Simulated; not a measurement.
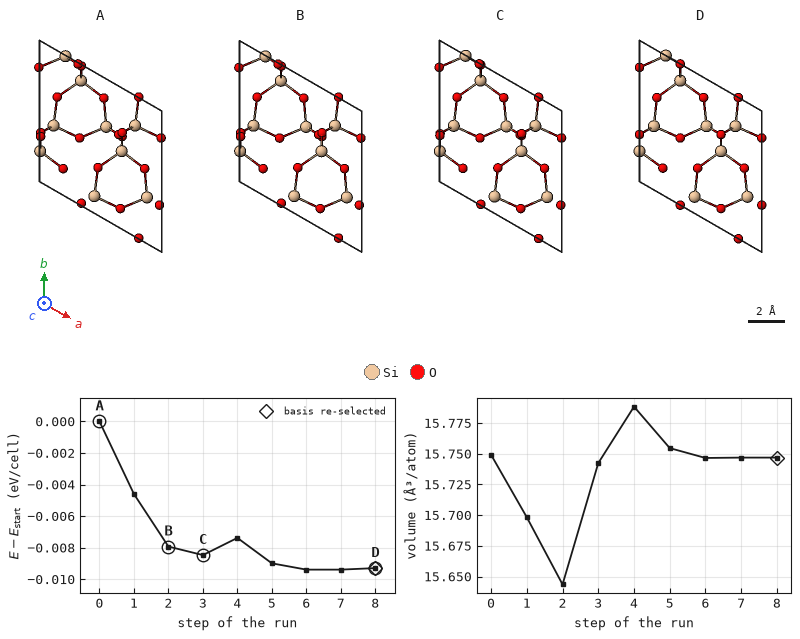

Frames of a relaxation of crystalline SiO$_{2}$ (set up in R3), marked on the history of the run. A ball-and-stick model of the conventional cell (3 times the calculation's cell), seen along the c axis. Lengths and directions refer to the drawn axes.

Case: mode 4 (39.9 1/cm) frozen in at 0.15 Å; cell and atoms relaxed.

Method: DFT LDA, scalar-relativistic, plane waves, PAW.

The input:
```yaml
crystal:
  lattice:
    - [3.9621218728, 2.2875321298, 2.6064795488]
    - [-3.9621218728, 2.2875321298, 2.6064795488]
    - [0.0, -4.5750642597, 2.6064795488]
  atoms:
    - { symbol: Si, position: [0.7122193871, 0.2815027777, 0.5056724977] }
    - { symbol: Si, position: [0.5056724977, 0.7122193871, 0.2815027777] }
    - { symbol: Si, position: [0.2815027777, 0.5056724977, 0.7122193871] }
    - { symbol: O, position: [0.3018235129, 0.6837619979, 0.4851362136] }
    - { symbol: O, position: [0.4851362136, 0.3018235129, 0.6837619979] }
    - { symbol: O, position: [0.6837619979, 0.4851362136, 0.3018235129] }
    - { symbol: O, position: [-0.0084594202, 0.3528864525, 0.6859138659] }
    - { symbol: O, position: [0.6859138659, -0.0084594202, 0.3528864525] }
    - { symbol: O, position: [0.3528864525, 0.6859138659, -0.0084594202] }
basis:
  ecutwfc: 420
kpoints:
  mp_grid: { grid: [6, 6, 6] }
hamiltonian:
  xc: lda
scf:
  occupations: { method: gaussian, width: 0.05 }
output:
  forces: true
  stress: true
  eigenvalues: true
  write_density: true
  write_potential: true
  elf: true
  volumetric_format: npy
relax:
  adjacent_minimum: "off"
  f_tol: 0.008
  max_steps: 80
  cell: { stress_tol: 0.08 }
```

Run as
```bash
dft run input.yaml --threads 2 --pin off --max-ram 5120MiB --backend cpu --events-out ev --progress --plain --runs-dir out
```

> Describe the path.

The energy falls by 9.3 meV per cell of the calculation in 7 accepted moves (8 points after the start). The largest force component goes from 0.12 to 0.0061 eV/Å. The pressure goes from −1.05 to −0.01 GPa. At 1 point the geometry stayed and the basis and grid were re-selected for the new cell (energy shift of 0.1 meV per cell of the calculation at most each time). The largest moves, 0.15 Å, are those of O7, O8 and O9. O7 goes along [2 1 −1]. By element the largest moves are O 0.15 Å, Si 0.04 Å. The lattice vectors keep their values. Some distances before and after: Si1–O7 1.611 → 1.604 Å. The space group (tolerance 0.01 Å) goes from R3 (No. 146) to R32 (No. 155). The run took 77 s on 2 threads of Arm Neoverse V2, on a shared host, peak memory 0.43 GiB. From step 0 to 2: volume −0.7 %, energy −7.9 meV per cell of the calculation. From step 2 to 3: O atoms move most (0.08 Å), volume +0.6 %, energy −0.5 meV per cell of the calculation. From step 3 to 8: O atoms move most (0.07 Å), energy −0.8 meV per cell of the calculation.

```
step  E − E(0), meV/atom  largest force component, eV/Å  pressure, GPa  volume, Å³/atom                      note
   0                0.00                         0.1236          -1.05           15.749                          
   1               -0.51                         0.0808          -0.55           15.698                          
   2               -0.88                         0.0247           0.03           15.644                          
   3               -0.94                         0.0243           0.02           15.742                          
   4               -0.82                         0.0245          -0.37           15.788                          
   5               -1.00                         0.0250          -0.06           15.755                          
   6               -1.04                         0.0009           0.00           15.747                          
   7               -1.04                         0.0061          -0.01           15.747                          
   8               -1.03                         0.0061          -0.01           15.747  same geometry, new basis
```
